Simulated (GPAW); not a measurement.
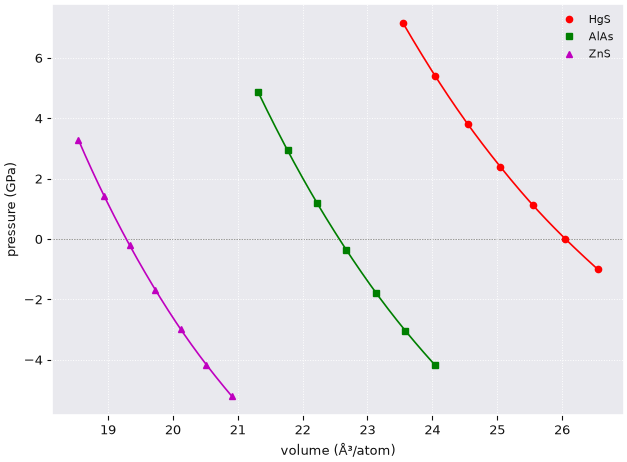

**Figure.** Pressure against volume, with one curve for each compound, for AlAs, HgS and ZnS (all in space group F-43m (No. 216)).

Settings that differ: HgS: k mesh 6×6×6; AlAs: k mesh 8×8×8; ZnS: k mesh 7×7×7.

The fitted equilibrium volumes, smallest first, are ZnS 19.297, AlAs 22.566, HgS 26.076 Å³/atom. The fitted bulk moduli, smallest first, are HgS 54.9, AlAs 75.5, ZnS 76.8 GPa. For HgS, the pressure falls from 7.17 GPa at volume 23.54 Å³/atom to −1.00 GPa at 26.55 Å³/atom, and changes sign near 26.05 Å³/atom. For AlAs, the pressure falls from 4.87 GPa at volume 21.31 Å³/atom to −4.16 GPa at 24.04 Å³/atom, and changes sign near 22.57 Å³/atom. For ZnS, the pressure falls from 3.29 GPa at volume 18.54 Å³/atom to −5.21 GPa at 20.91 Å³/atom, and changes sign near 19.28 Å³/atom.

How it was computed, with GPAW 26.7.0: PAW DFT in plane waves, on a grid or in atomic orbitals, no spin polarisation; energies at scaled volumes of the given cell, shape and fractions fixed, counted from the fit's minimum, third-order Birch-Murnaghan fit. Level: revPBE with D4.

- occupations: Fermi–Dirac
- smearing width: 0.05 eV
- potentials: GPAW PAW data sets (gpaw data 1.2.1)
- wave cutoff: 600 eV

Keep in mind: spin-orbit coupling left out, heavy elements (HgS).

Time and hardware: 3 timed runs behind this (revPBE+D4 equation of state; inputs of 2 atoms) needed 60 to 80 s of wall time each, on one thread of Arm Neoverse V1 or Arm Neoverse V2. The hosts were shared, so the times are rough.
